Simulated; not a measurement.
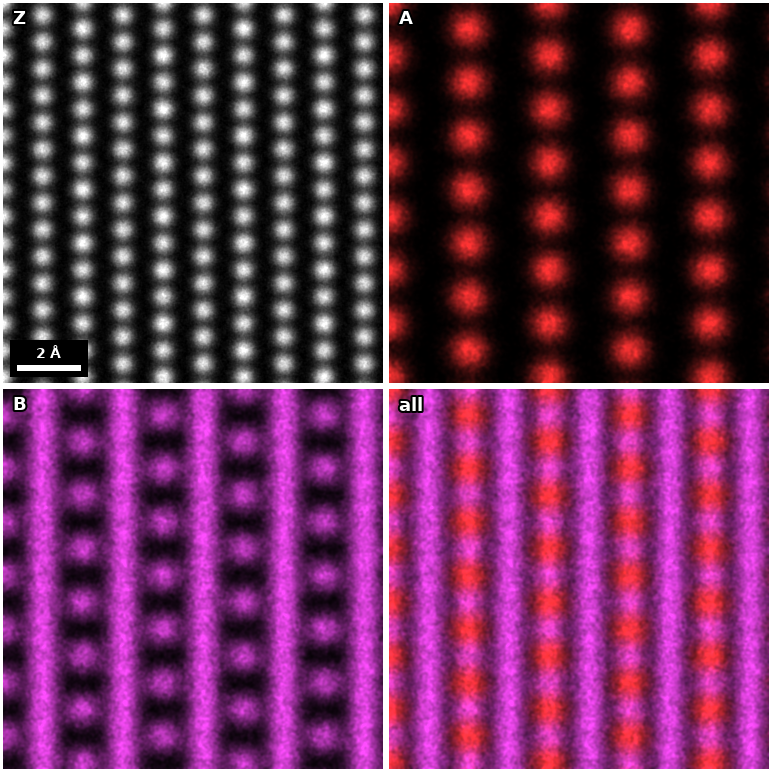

GaCu₃ (Pm-3m, No. 221) along [221]. Panel Z: The image is simulated as a sum over atoms of Z^1.7, blurred by a 0.50 Å probe (no channelling). The probe carries 15 % of its weight in a tail 2.5 times as wide. Shot noise was added. The other panels are simulated element maps (the number of atoms of one element along the beam, blurred by 0.9 Å, with counting noise; each on its own scale, no channelling); the last overlays them. Atomic positions: coordinates from a relaxation with DFT LDA, scalar-relativistic, plane waves, PAW.

```
Ga Cu
1.0
     3.59104    0.00000    0.00000
     0.00000    3.59104    0.00000
     0.00000    0.00000    3.59104
Ga Cu
1 3
Cartesian
  0.0000 0.0000 0.0000
  1.7955 0.0000 1.7955
  1.7955 1.7955 0.0000
  0.0000 1.7955 1.7955
```

### Which element does each lettered map show?

A: Ga, B: Cu. The projected cell (1.69 × 2.68 Å, 108°) holds 4 columns: 3 of Cu and 1 of Ga. No column is shared by two of the mapped elements.

The LDA cell relaxation behind this (4 atoms in its input) needed 37 s on one thread (processor not recorded). The program was a development build.
